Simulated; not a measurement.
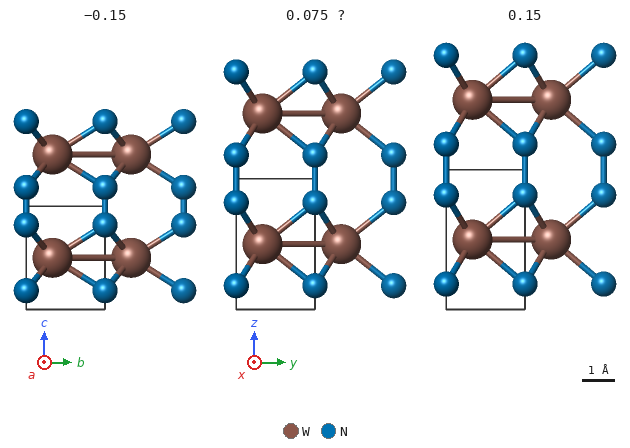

Solid WN2 (P-6m2): the cell is strained along z alone, with the atoms kept at their fractional coordinates. x, y and z are the Cartesian axes of the input. The picture is a ball-and-stick view of the cell of the calculation, repeated 3 × 2 × 2 with one cell outlined, seen along the a axis.

Level of theory: DFT PBE, scalar-relativistic, plane waves, PAW. Settings: plane-wave cutoff 420 eV; k-point mesh 12 × 12 × 8; occupations gaussian; smearing width 0.05 eV; no spin polarisation. Energies (free energies at the smearing named) are counted from the cell as listed in its source, which wasn't relaxed.

| strain | energy change (meV/atom) |
| --- | --- |
| −0.1500 | 965 |
| −0.1125 | 510 |
| −0.0750 | 216 |
| −0.0375 | 55 |
| 0.0000 | 0 |
| 0.0375 | 30 |
| 0.0750 | ? |
| 0.1125 | 276 |
| 0.1312 | 365 |
| 0.1500 | 463 |

Q: Fill in the missing row.

A: A straight line between the two neighbours gives 153 meV/atom. A cubic through the four nearest rows (0.0000, 0.0375, 0.1125, 0.1312) gives, with Lagrange weights, (−0.1428)(0) + (0.5998)(30) + (1.0018)(276) + (−0.4588)(365) = 127 meV/atom. The calculation gives 127 meV/atom, so the cubic is right to the digits shown and the straight line 26 meV/atom too high, as the curve bends upwards here.

The whole profile:

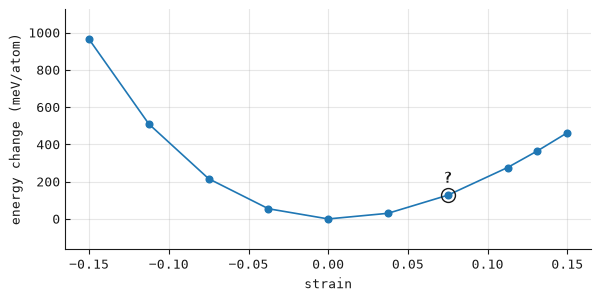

Run times: 10 of the runs behind this (PBE single point; inputs of 3 atoms) took 2 to 2.9 s of wall time each (median 2.2 s), on one thread of Intel Xeon 6975P-C (Granite Rapids). Launch command: `dft run input.yaml --threads 1 --pin off --max-ram 2560MiB --backend cpu --events-out ev --progress --plain --runs-dir out`. The hosts were shared, so the times are rough. The program was a development build.
